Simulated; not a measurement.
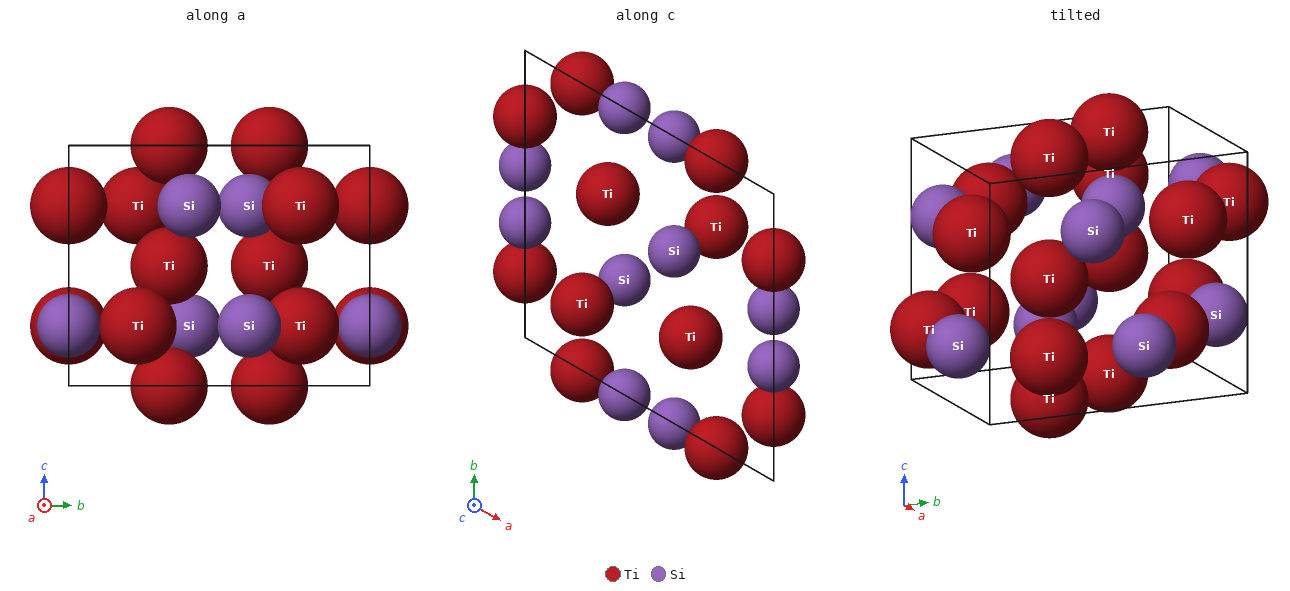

An orthographic spheres-only view of the structure, along the a axis, along the c axis and slightly off an axis. The lines enclose the conventional unit cell; boundary atoms appear with their images. Cell: a = 7.465 Å, b = 7.465 Å, c = 5.162 Å, α = 90.00°, β = 90.00°, γ = 120.00°.

Summary of the structure:

- It has the composition Ti5Si3.
- The atoms follow space group P6_3/mcm (No. 193); the Bravais lattice is primitive hexagonal.
- The cell comprises 2 formula units: 10 Ti, 6 Si.

The model was built from a structure as deposited in the Crystallography Open Database. Earlier steps of the study may have refined or changed the cell and positions. It was run through an electronic-structure code as a DFT input.

At this level of theory the cell isn't at rest (force components up to 1.2 eV/Å), so its distances can differ from those at equilibrium, the more so the softer the solid.

Timing: the PBE single point behind this (16 atoms in its input) needed 4.1 s on 4 threads of Intel Xeon Platinum 8259CL (Skylake/Cascade Lake), with a peak memory of 1 GiB. The host was shared with other jobs. The program was a development build.
